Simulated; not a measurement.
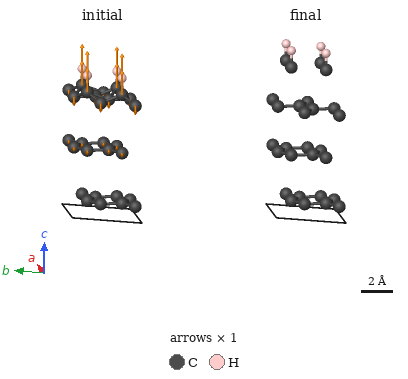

The structure of a slab of composition HC7 (cut from the C2/m phase) before (left) and after (right) a constrained relaxation, at one scale. The orange arrows give the displacements, at their true length.

The picture is a ball-and-stick view of the 2 × 2 repeat of the cell, outlined in the plane, without the vacuum, seen from a free direction.

Case: CH put at a hollow C-C site. The slab is the (0 0 1) face of C with CH on it. 2 atoms are held fixed.

The calculation used DFT PBE+D3(BJ), scalar-relativistic, plane waves, PAW.

Input
```yaml
crystal:
  lattice:
    - [2.4649373942, 0.0, 0.0]
    - [1.2324826688, 2.1346903355, 0.0]
    - [0.0, 0.0, 26.848660793]
  atoms:
    - { symbol: C, position: [0.1656238015, 0.1656238015, 0.3165893474] }
    - { symbol: C, position: [0.4989565371, 0.4989565371, 0.3166180141] }
    - { symbol: C, position: [0.4979139708, 0.4979139708, 0.442254668] }
    - { symbol: C, position: [0.8312467065, 0.8312467065, 0.4422833347] }
    - { symbol: C, position: [0.8302041402, 0.8302041402, 0.5679199886] }
    - { symbol: C, position: [0.1635368758, 0.1635368758, 0.5679486553] }
    - { symbol: C, position: [0.496870508, 0.496870508, 0.5880613903], spin: 1.0 }
    - { symbol: H, position: [0.496870508, 0.496870508, 0.6290317764] }
basis:
  ecutwfc: 420
kpoints:
  mp_grid: { grid: [12, 12, 1] }
hamiltonian:
  xc: pbe
  dispersion: d3bj
scf:
  occupations: { method: gaussian, width: 0.05 }
output:
  forces: true
  eigenvalues: true
  populations: true
  write_density: true
  write_potential: true
  elf: true
  volumetric_format: npy
magnetization:
  spin_polarized: true
relax:
  adjacent_minimum: "off"
  f_tol: 0.03
  max_steps: 70
  constraints: [{ sites: [0, 1] }]
efield:
  axis: 3
  dipole_correction: true
  ramp_width: 0.04
```

Launched with:
```bash
dft run input.yaml --threads 1 --pin off --max-ram 2560MiB --backend cpu --events-out ev --progress --plain --runs-dir out
```

Question: Summarise the run.

Answer: The run was cut off at its time limit before the relaxation converged, so the last structure is only a point on the way. The energy falls by 9.938 eV per cell of the calculation in 10 geometry steps. Largest force component: 11 eV/Å at the start, 0.27 eV/Å at the end. The largest moves, 1.67 Å, are those of C7 and H8. H8 goes along the normal (+c). By element the largest moves are H 1.67 Å, C 1.66 Å. The lattice vectors keep their values. Near-neighbour distances that change, for instance: C5–C7 1.522 → 3.176 Å, C6–C7 1.522 → 3.175 Å, C7–H8 1.100 → 1.113 Å. Near contacts open: C5–C7 (1.52 → 3.18 Å), C6–C7 (1.52 → 3.17 Å), C6–C7 (1.52 → 3.18 Å). The program noted that the starting moments weren't kept.

Limits of the set-up: the periodic images lie only 2.5 Å apart, so the values are limited by the cell's size.

Cost: the PBE+D3(BJ) relaxation behind this (8 atoms in its input) was stopped at its time limit after 10 min of wall time on one thread of Intel Xeon Platinum 8259CL (Skylake/Cascade Lake), with a peak memory of 0.6 GiB. The host was shared with other jobs. The program was a development build.
